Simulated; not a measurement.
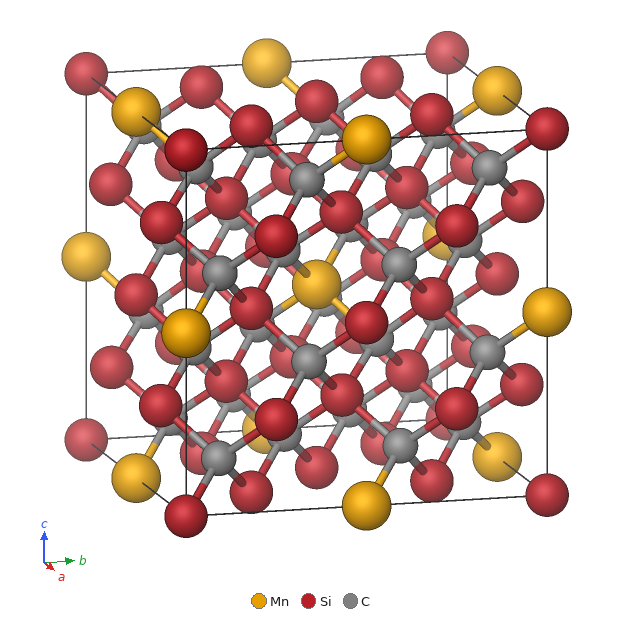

We look at a ball-and-stick model of the crystal slightly off an axis. The lines enclose the conventional unit cell; boundary atoms appear with their images. Cell: a = 8.759 Å, b = 8.759 Å, c = 8.759 Å, α = 90.00°, β = 90.00°, γ = 90.00°.

Describe the crystal.

- The compound is MnSi7C8.
- The symmetry is that of F-43m (No. 216), on a face-centred cubic lattice.
- There are 64 atoms in the cell: 4 Mn, 28 Si, 32 C.
- The neighbours of Mn are four C in a tetrahedral arrangement at about 2.0 Å. The neighbours of Si are four C in a tetrahedral arrangement at about 1.9 Å. C takes two kinds of site: 16e with three Si and one Mn in a tetrahedral arrangement (about 1.9 Å to Si, 2.0 Å to Mn); 16e with four Si in a tetrahedral arrangement at about 1.9 Å.
- The bonds build a three-dimensional framework.

It goes back to a structure listed in the Materials Project, repeated into a supercell with a point defect put in. The atoms were relaxed in a fixed cell with DFT PBE, scalar-relativistic, plane waves, PAW.

The PBE relaxation behind this (16 atoms in its input) took 6.5 s of wall time on 4 threads of AMD EPYC 7R43 (Zen 3), with a peak memory of 0.62 GiB. Launch command: `dft run input.yaml --threads 4 --pin off --max-ram 8192MiB --backend cpu --events-out ev --progress --plain --runs-dir out`. The host was shared, and the program was a development build.
